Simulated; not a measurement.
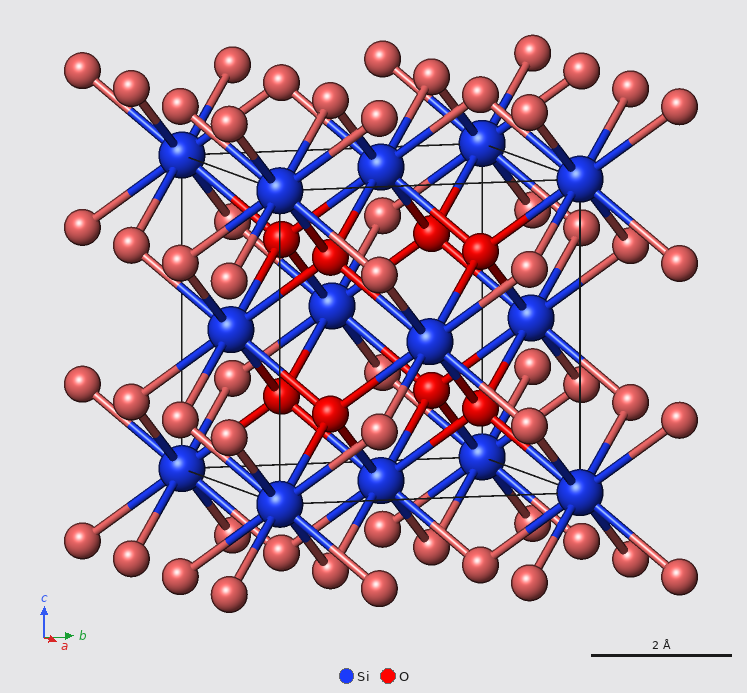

A ball-and-stick rendering, viewed slightly off an axis. The conventional unit cell is drawn as a box. Atoms just outside the outline that bond to atoms inside are added, in fainter colours.

Which compound is drawn?

SiO2. The cell holds 4 Si, 8 O, counting shared atoms by their share.

What is the Hermann-Mauguin symbol of the space group?

Fm-3m (No. 225), with Si on 4a and O on 8c.

What is the name of this structure type?

Fluorite (CaF₂ type).

What lies around Si?

Each Si has eight O in a cubic arrangement at about 2.0 Å.

What extended units do the bonds make?

The bonds build a three-dimensional framework.

The structure comes from a structure listed in the Materials Project, with elements exchanged, so it need not be a known form of the compound. Earlier steps of the study may have refined or changed the cell and positions. An electronic-structure calculation with the program was run on it.

Run time: the run behind this (9 atoms in its input, 2 SCF iterations) took 25 s on 2 threads of Arm Neoverse V1, with a peak memory of 0.62 GiB. The host was shared with other jobs. The program was a development build.
